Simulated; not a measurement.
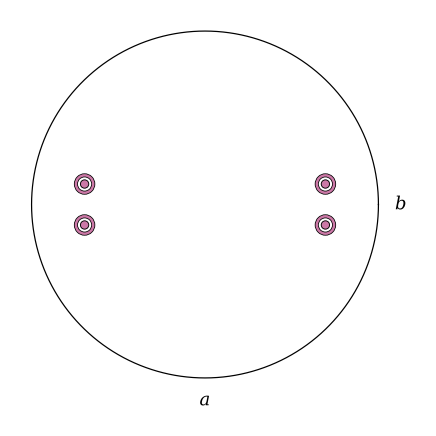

Stereographic projection: filled dots lie in the upper hemisphere, open rings in the lower. The c axis points at the viewer. The poles are all faces of one general form. Computed from the symmetry operations of a computed or model structure of composition Sb2Ru.

Q: Which point group is this?

A: mmm (D2h), order 8, orthorhombic system: three twofold axes, three mirror planes, an inversion centre.

Q: Can such a crystal be piezoelectric, pyroelectric or chiral?

A: It is centrosymmetric, so neither piezoelectric nor pyroelectric; it is not chiral.

The r2SCAN relaxation behind this (6 atoms in its input) took 2 min on 2 threads of AMD EPYC 7R13 (Zen 3), with a peak memory of 1 GiB. The host was shared with other jobs. The program was a development build.
